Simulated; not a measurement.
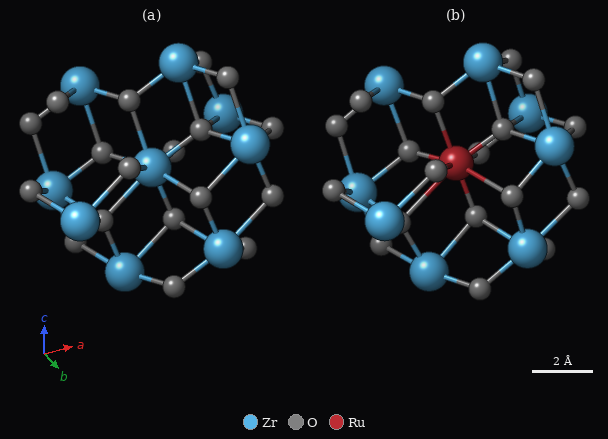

Left: perfect ZrO₂. Right: the same region with one point defect, after relaxing the atoms in a supercell of 24 sites. The picture is a ball-and-stick view of the atoms within 4.6 Å of one point, in a slice 5.0 Å thick across the line of sight, seen from a free direction.

Computed with DFT PBE, scalar-relativistic, plane waves, PAW. Set-up: plane-wave cutoff 420 eV; k-point mesh 2 × 2 × 2; occupations gaussian; smearing width 0.01 eV; collinear spin. The cell is small and the k-mesh coarse, so the numbers are rough. The axes drawn are those of the host's conventional cell.

Question: What kind of defect was made?

Answer: A zirconium atom is replaced by ruthenium.

The charge state of the cell is 0.

Question: What does the relaxation do around it?

Answer: In the host the Zr atom has 8 O at 2.08 to 2.43 Å; the Ru atom ends with 6 O at 1.94 to 2.31 Å. Of the host's atoms, an oxygen atom moves furthest from its site, by 0.26 Å. The Ru atom itself moves about 0.16 Å from where it was put, the exact value depending on how a shift of the host is counted. The cell ends without a net magnetic moment.

Wall-clock times with 24 atoms in the input, where recorded: PBE single point, 1.1 s on 4 threads of Intel Xeon 6975P-C (Granite Rapids); PBE relaxation, 97 s on 4 threads of Arm Neoverse V2. The times give a sense of scale, and aren't a controlled comparison. The machines were shared, and the program was a development build.
